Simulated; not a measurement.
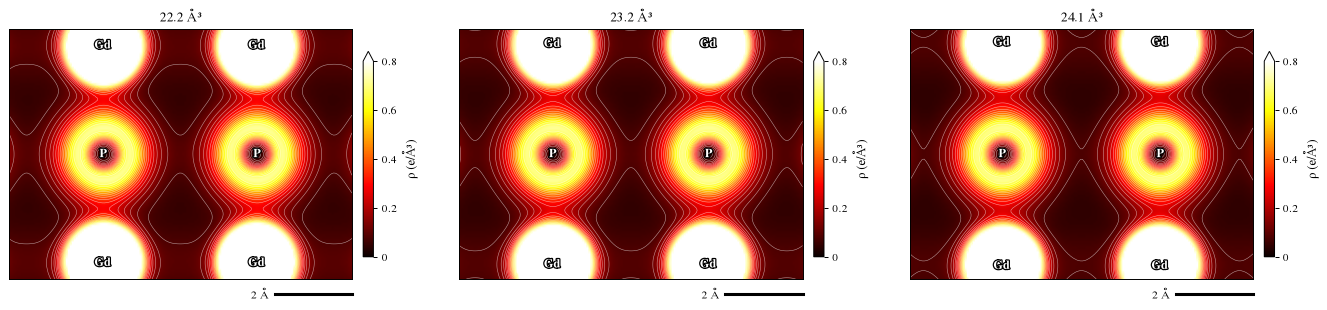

GdP. The valence pseudo-density of cells scaled evenly to different volumes (given per atom above each panel), on the (11̄0) plane of each (indices in the axes of the cell below), at one length scale and on one colour scale.

A structure from a database of computed crystals, not necessarily the ambient phase; spin-polarised.

Theory: Kohn-Sham DFT of a periodic cell, PBEsol, built-in PAW.

The largest cell:

```cif
data_structure
_symmetry_space_group_name_H-M 'P 1'
_symmetry_Int_Tables_number 1
_cell_length_a 4.0856
_cell_length_b 4.0856
_cell_length_c 4.0856
_cell_angle_alpha 60.000
_cell_angle_beta 60.000
_cell_angle_gamma 60.000
_cell_volume 48.22
loop_
_atom_site_label
_atom_site_type_symbol
_atom_site_fract_x
_atom_site_fract_y
_atom_site_fract_z
_atom_site_occupancy
Gd1 Gd 0.00000 0.00000 0.00000 1
P1 P 0.50000 0.50000 0.50000 1
```

| volume (Å³/atom) | Gd–P contact in the plane (Å) | ρ at its midpoint (e/Å³) | pressure (GPa) | largest moment (μB) | 
| --- | --- | --- | --- | --- |
| 22.22 | 2.811 | 0.288 | 1.4 | 6.92 | 
| 23.17 | 2.851 | 0.271 | −2.1 | 6.93 | 
| 23.64 | 2.870 | ? | ? | ? | 
| 24.11 | 2.889 | 0.256 | −4.9 | 6.94 | 

Q: What values belong in the row with question marks?

A: Over the known rows ln ρ falls by 1.51 per Å of Gd–P distance (a least-squares line), which gives 0.263 e/Å³ at 2.870 Å; the calculation gives 0.263 e/Å³. For the pressure, a straight line in volume between the neighbouring rows gives −3.5 GPa; the calculation gives −3.6. For the largest moment, a straight line in volume between the neighbouring rows gives 6.94 μB; the calculation gives 6.93.

Wall time of the runs with 2 atoms in the input: PBEsol single point (3 runs), 3.4 to 3.7 s each; PBEsol band structure, 6.6 s. They ran on 2 threads of Arm Neoverse V1. Launch command: `dft run input.yaml --threads 2 --pin off --max-ram 5632MiB --backend cpu --events-out ev --progress --plain --runs-dir out`. The times give a sense of scale, and aren't a controlled comparison. The hosts were shared, and the program was a development build.
